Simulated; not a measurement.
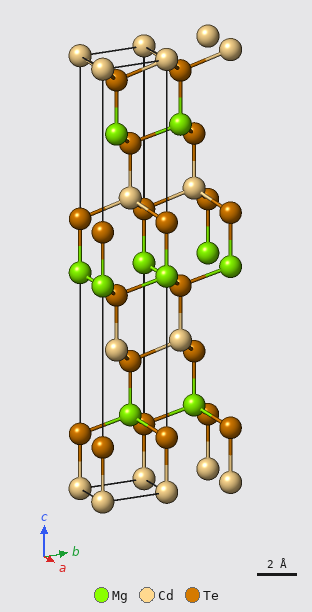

This is solid MgCdTe₂ (built on the database structure type) at its r2SCAN-relaxed geometry. The picture is a ball-and-stick view of the conventional cell (3 times the calculation's cell), repeated 1 × 2 × 1 with one cell outlined, seen slightly off an axis. Lengths and directions refer to the drawn axes.

Computed with DFT, PBE, plane waves, PAW. Settings: plane-wave cutoff 420 eV; k-point mesh 6 × 6 × 6; occupations fermi dirac; smearing width 0.02 eV; no spin polarisation.

Now this is done to it. The cell is strained by +1.1 % along [2 3 0], −1.1 % along [3 −1 0], none along the third axis (volume 0.0 %). The atoms were relaxed with r2SCAN under that strain, and this is a single point on that geometry.

Input file:
```yaml
crystal:
  lattice:
    - [2.3194854158, 1.3557523367, 7.5003676267]
    - [-2.2907389019, 1.3059619141, 7.5003676267]
    - [-0.0287465139, -2.6617142508, 7.5003676267]
  atoms:
    - { symbol: Mg, position: [0.4984897059, 0.5032911781, 0.5007397643] }
    - { symbol: Cd, position: [0.9970954593, 1.0019032551, 0.9994699152] }
    - { symbol: Te, position: [0.8755370103, 0.8710426416, 0.8733385186] }
    - { symbol: Te, position: [0.3788788246, 0.3737639253, 0.3764528021] }
kpoints:
  mp_grid: { grid: [6, 6, 6] }
  band_path:
    path:
      - [0.0, 0.0, 0.0]
      - [-0.5, -0.5, -0.5]
      - [-0.5, -0.18765638, -0.81234362]
      - [-0.18765638, 0.18765638, -0.5]
      - [0.0, 0.0, -0.5]
      - [0.0, 0.34382819, -0.34382819]
      - [-0.34382819, 0.0, -0.65617181]
      - [-0.5, 0.0, -0.5]
    npoints: 1
hamiltonian:
  xc: pbe
scf:
  occupations: { method: fermi_dirac, width: 0.02 }
  n_extra_bands: 5
output:
  forces: true
  stress: true
  eigenvalues: true
```

Launched with:
```bash
dft run input.yaml --threads 4 --pin off --max-ram 4608MiB --backend cpu --events-out ev --progress --plain --runs-dir out
```

Predict the response.

Some distances before and after: Mg–Te 2.803 → 2.798 to 2.810 Å, Cd–Te 2.837 → 2.832 to 2.841 Å. The space group (tolerance 0.01 Å) goes from R3m (No. 160) to P1 (No. 1). The energy changes by less than 1 meV per atom. Pressure: 0.9 GPa before, 0.9 GPa after. The principal stresses (compression positive) are 1.2 GPa roughly along [2 −1 0], 0.9 GPa along [2 1 −1], 0.5 GPa roughly along [2 3 0]. The largest force is 0.03 eV/Å, on Te3.

Time and hardware: of two timed runs behind this (PBE single point; inputs of 4 atoms), the shorter took 5.1 s of wall time and the longer 14 s, on 4 threads of Arm Neoverse V2. The hosts were shared with other jobs. The program was a development build.
